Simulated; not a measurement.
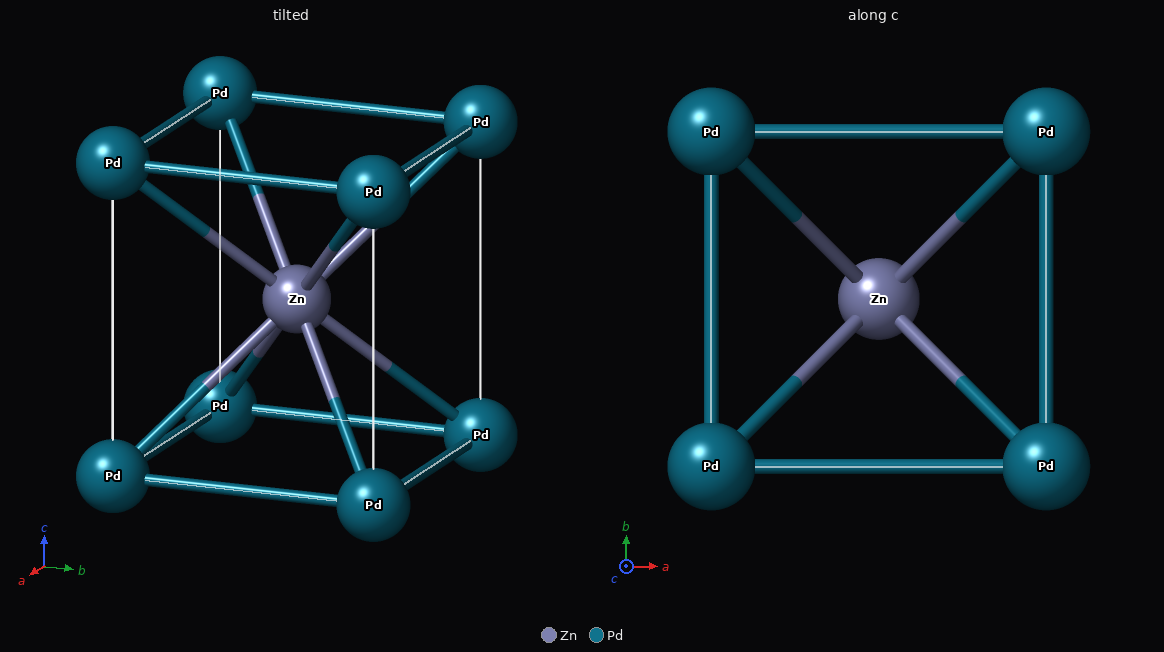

Figure: ball-and-stick view slightly off an axis and along the c axis. The frame is the conventional unit cell; atoms at its boundary are shown with their periodic copies. Cell: a = 2.91 Å, b = 2.91 Å, c = 3.36 Å, α = 90.00°, β = 90.00°, γ = 90.00°.

Origin: a structure as deposited in the Crystallography Open Database, scaled to 100.8 % of the listed volume; unrelaxed. The program was used for an electronic-structure calculation on it.

Characterise what is shown.

The compound is ZnPd. It takes space group P4/mmm (No. 123) on a primitive tetragonal lattice. Cell content 1 Zn, 1 Pd; Z = 1. Each Zn atom is coordinated by eight Pd and four Zn (about 2.7 Å to Pd, 2.9 Å to Zn). About every Pd there are eight Zn and four Pd (about 2.7 Å to Zn, 2.9 Å to Pd). The bonds build a three-dimensional framework.

Electronic-structure method: DFT, PAW plane waves, PBE, spin-orbit. Parameters: an energy cutoff of 420 eV, k-points about 0.23 Å⁻¹ apart, Fermi-Dirac smearing of 0.1 eV, no moments seeded, so the run stays non-magnetic, spinor wavefunctions.

What does the calculation say: metal or gapped?

No gap: in this calculation bands cross the Fermi level.

How are the electrons shared out in a Bader analysis?

Zn +0.44 e; Pd -0.44 e.

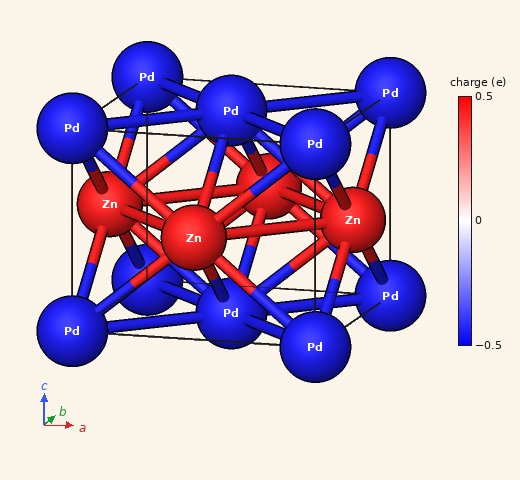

The atoms coloured by those charges. The run's cell of 4 atoms is drawn, so axes and origin can differ from the first picture.

Can this geometry be taken as optimised?

No. All forces vanish to within 0.01 eV/Å. The pressure is 2.5 GPa, so the cell would expand.

Cost: the run behind this (4 atoms in its input) took 28 s (wall time) on 2 threads (processor not recorded). The program was a development build.
